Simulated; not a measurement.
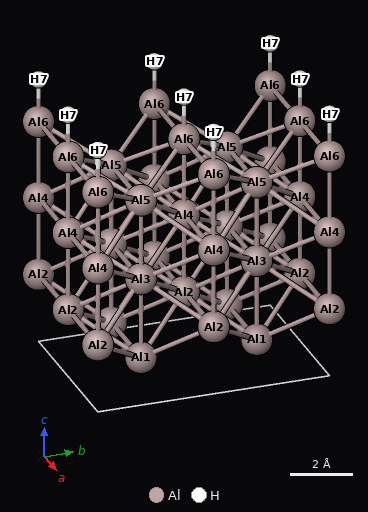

A slab of composition Al$_{6}$H (cut from the Fm-3m phase), before the constrained relaxation. A ball-and-stick model of the 2 × 2 repeat of the cell, outlined in the plane, without the vacuum, seen from a free direction.

Case: H put at a top Al site. The slab is the (1 1 0) face of Al with H on it. 3 atoms are held fixed.

Method: DFT PBEsol, scalar-relativistic, plane waves, PAW.

Input
```yaml
crystal:
  lattice:
    - [2.8394270062, 0.0, 0.0]
    - [0.0, 4.0155561815, 0.0]
    - [0.0, 0.0, 26.0985675155]
  atoms:
    - { symbol: Al, position: [0.5, 0.5, 0.3256883733] }
    - { symbol: Al, position: [0.0, 0.0, 0.3800865123] }
    - { symbol: Al, position: [0.5, 0.5, 0.4344846513] }
    - { symbol: Al, position: [0.0, 0.0, 0.4863154555] }
    - { symbol: Al, position: [0.5, 0.5, 0.5431153486] }
    - { symbol: Al, position: [0.0, 0.0, 0.5914115929] }
    - { symbol: H, position: [0.0, 0.0, 0.6496523373] }
basis:
  ecutwfc: 420
kpoints:
  mp_grid: { grid: [10, 7, 1] }
hamiltonian:
  xc: pbesol
scf:
  occupations: { method: gaussian, width: 0.1 }
output:
  forces: true
  eigenvalues: true
  write_density: true
  write_potential: true
  elf: true
  volumetric_format: npy
relax:
  adjacent_minimum: "off"
  f_tol: 0.03
  max_steps: 70
  constraints: [{ sites: [0, 1, 2] }]
efield:
  axis: 3
  dipole_correction: true
  ramp_width: 0.04
```

Command:
```bash
dft run input.yaml --threads 1 --pin off --max-ram 2560MiB --backend cpu --events-out ev --progress --plain --runs-dir out
```

### What does the optimiser find from here?

The largest move is that of H7, 0.32 Å along the normal (+c). By element the largest moves are H 0.32 Å, Al 0.24 Å. The lattice vectors keep their values. Some distances before and after: Al4–Al6 2.743 → 2.906 Å, Al3–Al5 2.835 → 2.969 Å, Al6–H7 1.520 → 1.606 Å, Al2–Al4 2.772 → 2.845 Å. The energy falls by 94.1 meV per cell of the calculation in 3 geometry steps. The largest force component left free by the constraints goes from 1.2 to 0.0095 eV/Å. The run took 35 s on 1 thread of Intel(R) Xeon(R) 6975P-C (Granite Rapids), with other jobs on the host, peak memory 0.52 GiB.

The end point in the same view:

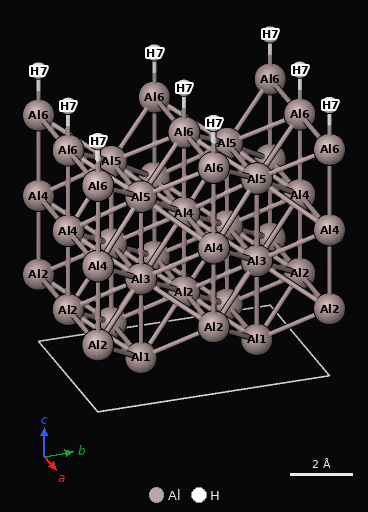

Limits of the set-up: the periodic images lie only 2.8 Å apart, so the values are limited by the cell's size.
